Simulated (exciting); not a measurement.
## A series of single points on CuS

System: CuS (Fm-3m, 2 atoms in the cell).
Method: Kohn-Sham DFT of a periodic cell, PBEsol, all-electron LAPW+lo, shipped species files, no spin polarisation (exciting sodium).

The 6 runs differ only in the geometry, by an even scaling of the cell at fixed fractional positions. The structure derives from a Materials Project entry.

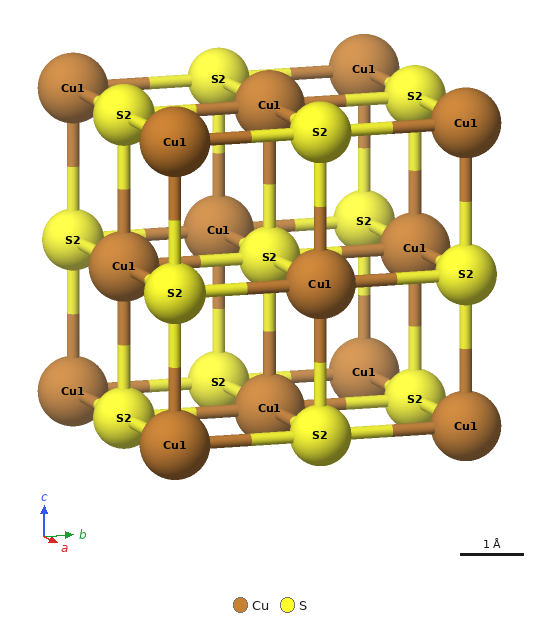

Figure 1. The structure of run 4 (ball-and-stick view of the cell 4 times as large as that of the calculation, set on its symmetry axes, seen slightly off an axis; atoms are numbered from 1 in the order of the input).

### Input of run 4
```
<input>
  <title>CuS</title>
  <structure speciespath="./" tshift="false">
    <crystal scale="1">
      <basevect>0.000000000000 4.641284088385 4.641284088385</basevect>
      <basevect>4.641284088385 0.000000000000 4.641284088385</basevect>
      <basevect>4.641284088385 4.641284088385 0.000000000000</basevect>
    </crystal>
    <species speciesfile="Cu.xml" rmt="2">
      <atom coord="0.000000000000 0.000000000000 0.000000000000"/>
    </species>
    <species speciesfile="S.xml" rmt="1.9">
      <atom coord="0.500000000000 0.500000000000 0.500000000000"/>
    </species>
  </structure>
  <groundstate do="fromscratch" ngridk="9 9 9" rgkmax="8.5" gmaxvr="14" lmaxapw="10" lmaxmat="10" lmaxvr="8" xctype="GGA_PBE_SOL" stype="Fermi Dirac" swidth="0.00183747" nempty="14" ValenceRelativity="iora*" epsengy="1e-05" epspot="1e-05" maxscl="60" outputlevel="normal"/>
</input>
```

Command:
```bash
OMP_NUM_THREADS=1 exciting_smp
```

Run 5 has the same physical settings and fractional positions; its lattice vectors (Å) are:
```
   0.000000    2.472011    2.472011
   2.472011    0.000000    2.472011
   2.472011    2.472011    0.000000
```

### Results, with one run withheld

| run | volume per atom (Å³) | free energy per atom, from the lowest run given (meV) |
| --- | --- | --- |
| 1 | 13.944 | 0.00 |
| 2 | 14.235 | 3.79 |
| 3 | 14.525 | 11.57 |
| 4 | 14.816 | 23.13 |
| 5 | 15.106 | ? |
| 6 | 15.397 | 54.86 |

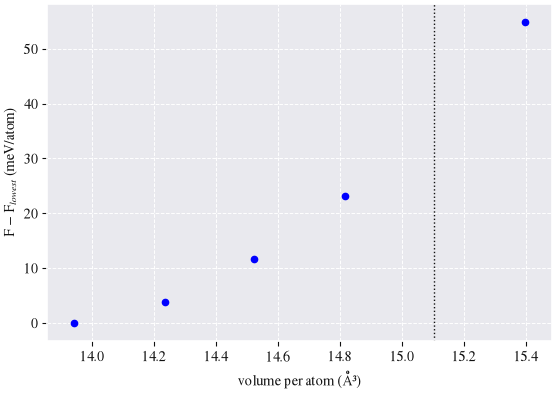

Figure 2. Free energy per atom of the runs given; the dotted line marks run 5.

Estimate the energy of run 5 from the others.

A cubic polynomial in V^(−2/3) (the Birch–Murnaghan form), fitted to the 5 runs given, misses them by at most 0.05 meV per atom. With x = V^(−2/3) − 0.16764 Å⁻², it reads F = 13.144 − 4619.1 x + 3.8646e+05 x² + 2.2678e+06 x³ (meV per atom). At run 5 it gives 37.63 meV per atom, and the run itself gives 37.51. The fit has no minimum inside this range.

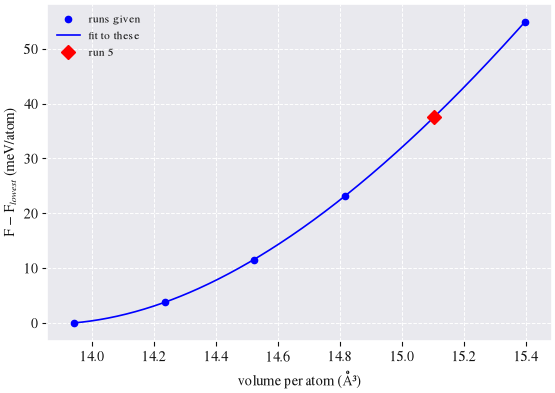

Figure 3. The fit and the withheld run.

### Some lines of the output (run 5)
```
[...]
 Fermi energy                               :         0.23963241
 DOS at Fermi energy (states/Ha/cell)       :        31.79898703
 Absolute change in total energy   (target) :  0.134079E-03  ( 0.100000E-04)
 Total energy                               :     -2052.26900822
 Fermi energy                               :         0.23963239
 DOS at Fermi energy (states/Ha/cell)       :        31.79899179
 Absolute change in total energy   (target) :  0.132712E-04  ( 0.100000E-04)
 Total energy                               :     -2052.26900762
 DOS at Fermi energy (states/Ha/cell)       :        31.79899150
 Absolute change in total energy   (target) :  0.602342E-06  ( 0.100000E-04)
 Total energy                               :     -2052.26900769
 Absolute change in total energy   (target) :  0.752971E-07  ( 0.100000E-04)
 Total energy                               :     -2052.26900771
 DOS at Fermi energy (states/Ha/cell)       :        31.79899151
```

Notes: The cell holds an odd number of electrons but the run has no spin polarisation.

Wall time of the runs with 2 atoms in the input: PBEsol equation of state (5 runs), 76 to 85 s each; PBEsol single point, 82 s. They ran on one thread of Arm Neoverse V1. This isn't a like-for-like benchmark. The hosts were shared with other jobs.
